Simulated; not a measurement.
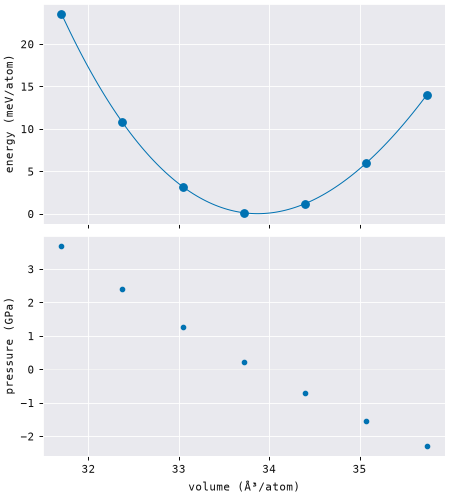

The figure shows the energy and pressure against volume for BiTe, space group R-3m (No. 166).

Cell as given: a = 4.339 Å, b = 4.339 Å, c = 4.339 Å, α = 67.88°, β = 67.88°, γ = 67.88°; 2 atoms.

How it was computed, with an electronic-structure code: plane-wave DFT, no spin polarisation; energies at scaled volumes of the given cell, shape and fractions fixed, counted from the fit's minimum, third-order Birch-Murnaghan fit. Level: PBE.

- k mesh: 7×7×7
- occupations: Fermi–Dirac
- smearing width: 0.05 eV
- potentials: SPMS NC
- wave cutoff: 680.3 eV
- density cutoff: 2721 eV

How stiff is the solid, and where is its volume at rest?

A third-order Birch–Murnaghan fit gives V0 = 33.87 Å³/atom, B0 = 47.9 GPa and B′ = 4.6.

Read off the course of the pressure.

It falls from 3.70 GPa at volume 31.70 Å³/atom to −2.28 GPa at 35.75 Å³/atom, and changes sign near 33.88 Å³/atom.

Caveats: spin-orbit coupling left out, heavy elements; shape and atomic fractions are frozen while scaling, which makes layered, chain and framework solids too stiff.

A run of the PBE equation of state behind this (2 atoms in its input) needed 17 s of wall time on 2 threads of AMD EPYC 7R43 (Zen 3). The host was shared with other jobs. The program was a development build.
